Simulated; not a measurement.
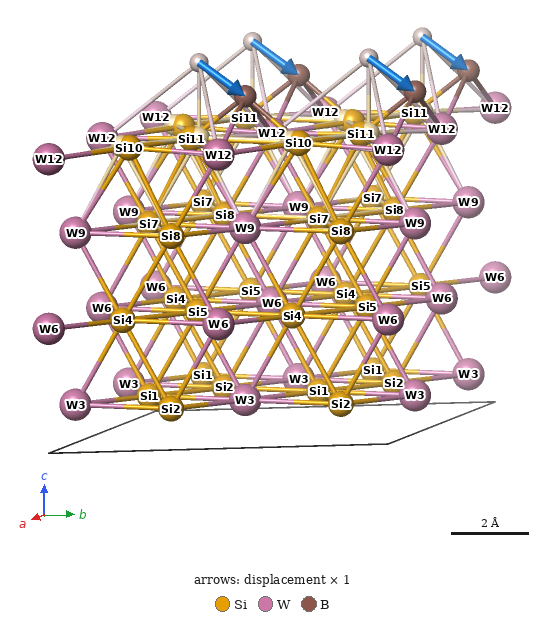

A constrained relaxation of a slab of composition Si₈BW₄ (cut from the I4/mmm phase). The starting structure is drawn faded, the final one solid; blue arrows show the displacements, at their true length.

A ball-and-stick model of the 2 × 2 repeat of the cell, outlined in the plane, without the vacuum, seen slightly off an axis.

Case: B put at a top Si site. The slab is the (1 1 0) face of Si2W with B on it. 6 atoms are held fixed.

These are results of DFT PBEsol, scalar-relativistic, plane waves, PAW, not measurements. (plane-wave cutoff 420 eV; k-point mesh 7 × 7 × 1; occupations gaussian; smearing width 0.1 eV; no spin polarisation; dipole correction; atoms relaxed in a fixed cell; force threshold 0.03 eV/Å; at most 70 steps)

Q: Which element moves most?

A: Boron: up to 1.51 Å, against 0.21 Å for silicon.

Q: What did the optimiser do to the structure, and how much energy did it gain?

A: The B atom moves most: 1.51 Å at 57° to the normal (−c side). Largest moves by element: B 1.51 Å, Si 0.21 Å, W 0.05 Å. The lattice vectors keep their values. Some distances before and after: B–Si 3.195 → 1.876 Å, B–W 3.354 → 2.587 Å, B–W 3.395 → 4.103 Å, Si–Si 2.523 → 2.934 Å. New bonds form: B–Si (3.20 → 1.88 Å). Over 12 geometry steps the energy falls by 2.374 eV per cell of the calculation. The largest force component goes from 0.94 to 0.0027 eV/Å.

Limits of the set-up: the periodic images lie only 4.5 Å apart, so the values are limited by the cell's size.

The PBEsol relaxation behind this (13 atoms in its input) needed 5 min of wall time on one thread of AMD EPYC 9R45 (Zen 5), with a peak memory of 0.84 GiB. The command was `dft run input.yaml --threads 1 --pin off --max-ram 2560MiB --backend cpu --events-out ev --progress --plain --runs-dir out`. The host was shared with other jobs. The program was a development build.
